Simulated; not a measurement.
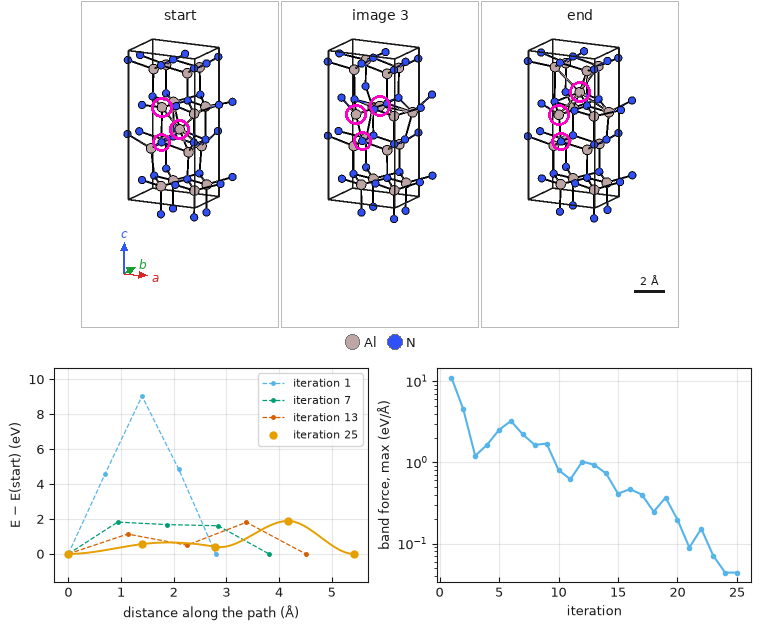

NEB run on a defect cell of composition Al17N16 (33 atoms in the cell). Images are numbered from 0 (start) to 4 (end). The plot follows the band through its iterations. The picture is a ball-and-stick view of the simulation cell (origin moved), seen slightly off an axis. The atoms that move most are ringed. Bonds to atoms that aren't drawn are left out.

Level of theory: DFT PBE, scalar-relativistic, plane waves, PAW. Settings: plane-wave cutoff 420 eV; k-point mesh 2 × 2 × 2; Gaussian smearing 0.02 eV; 3 movable images; climbing image.

> Did the band converge, and can the barrier be trusted?

The run is converged, with reservations. The band converged in 25 iterations. The largest component of the band force went from 11 to 0.044 eV/Å. The climbing image converged on the top of the path. Its curvatures weren't checked. The first iteration put the highest image at 9.04 eV. The barrier is about 1.89 eV in both directions, with image 3 at the top; the ends have the same energy. The profile has 2 maxima (images 1, 3) with a dip at image 2 (+0.41 eV), so the process runs in steps.

Limits of the set-up: the cell has an odd number of electrons but was run without spin polarisation; the k-point mesh may be coarse for a cell with partly filled bands; the periodic images lie only 6.3 Å apart, so the values are limited by the cell's size.

The run took 3.9 min on 4 threads of Intel(R) Xeon(R) Platinum 8375C CPU @ 2.90GHz (Ice Lake), on a shared host, peak memory 1.6 GiB.
